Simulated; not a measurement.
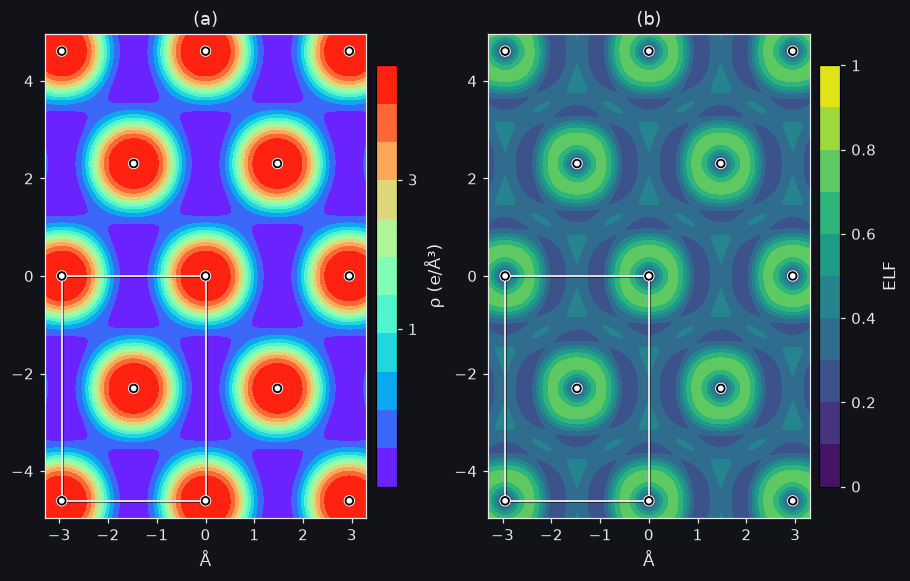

The picture shows: Re. (a) valence charge density (pseudo); (b) electron localisation function on the (101) plane of the conventional cell. Circles mark the nuclei in the plane (Re).

Space group I4/mmm; computed pressure about −17 GPa in this cell; computed without spin polarisation.

Computed with an electronic-structure code, DFT PBEsol, scalar-relativistic, plane waves, PAW.

Core electrons are frozen (PAW), and the valence fields are smoothed inside the atomic spheres.

```xyz
2
Lattice="2.0849 -2.0849 0.0000 2.0849 2.0849 0.0000 0.0000 0.0000 3.5444" Properties=species:S:1:pos:R:3 pbc="T T T"
Re    0.0000    0.0000    0.0000
Re    2.0849    0.0000    1.7722
```

What do the fields say about this system?

- Atoms in the plane: Re.
- Re–Re (2.74 Å): ρ is about 0.44 e/Å³ halfway; the ELF is about 0.40 at the midpoint.
- Re–Re (2.95 Å): the density is about 0.33 e/Å³ at the midpoint; the ELF is about 0.40 at the midpoint.
- Between the atoms the lowest density in this plane is 0.31 e/Å³.
- The features right at Re lie inside the PAW spheres, where the map follows smoothed inner orbitals and isn't to be read closely.

A run of the PBEsol single point behind this needed 12 s on one thread of Arm Neoverse V1, with a peak memory of 0.42 GiB. Launch command: `dft run input.yaml --threads 1 --pin off --max-ram 2560MiB --backend cpu --events-out ev --progress --plain --runs-dir out`. The host was shared, and the program was a development build.
